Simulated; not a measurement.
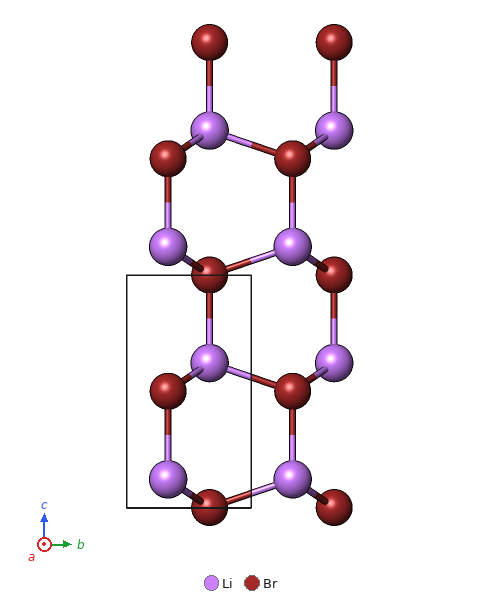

Projection along an edge of the hexagonal mesh, stacking direction c upwards. Every atom sits on one of the three columns of the mesh; call them A, B, C in the order in which they first turn up. The sequence starts with the first layer at or above the cell's origin.

LiBr (space group P6_3mc, No. 186): the input geometry of an electronic-structure calculation (not necessarily at equilibrium).

**List the layers of one repeat.**

Br(A) – Li(B) – Br(B) – Li(A) (four layers in 6.69 Å).

**How are the Br layers alone stacked?**

Br layers alone: AB, the hexagonal close-packed type.

**Which positions between or in the Br layers do the other atoms fill?**

Li: two tetrahedral sites in each hexagonal cell.

**What short polytype symbol fits?**

Polytype symbol 2H, the symbol of a tetrahedral polytype (number of double layers in the repeat and lattice).

Heights of the layers:

| layer | atoms (column) | height (Å) | to next (Å) |
| --- | --- | --- | --- |
| 1 | Br(A) | 0.01 | 0.81 |
| 2 | Li(B) | 0.82 | 2.54 |
| 3 | Br(B) | 3.36 | 0.81 |
| 4 | Li(A) | 4.17 | 2.54 |

Time and hardware: a run of the PBE single point behind this (16 atoms in its input) needed 2.5 s (wall time) on 4 threads (processor not recorded). Launch command: `dft run input.yaml --threads 4 --pin off --max-ram 5120MiB --backend cpu --events-out ev --progress --plain --runs-dir out`. The program was a development build.
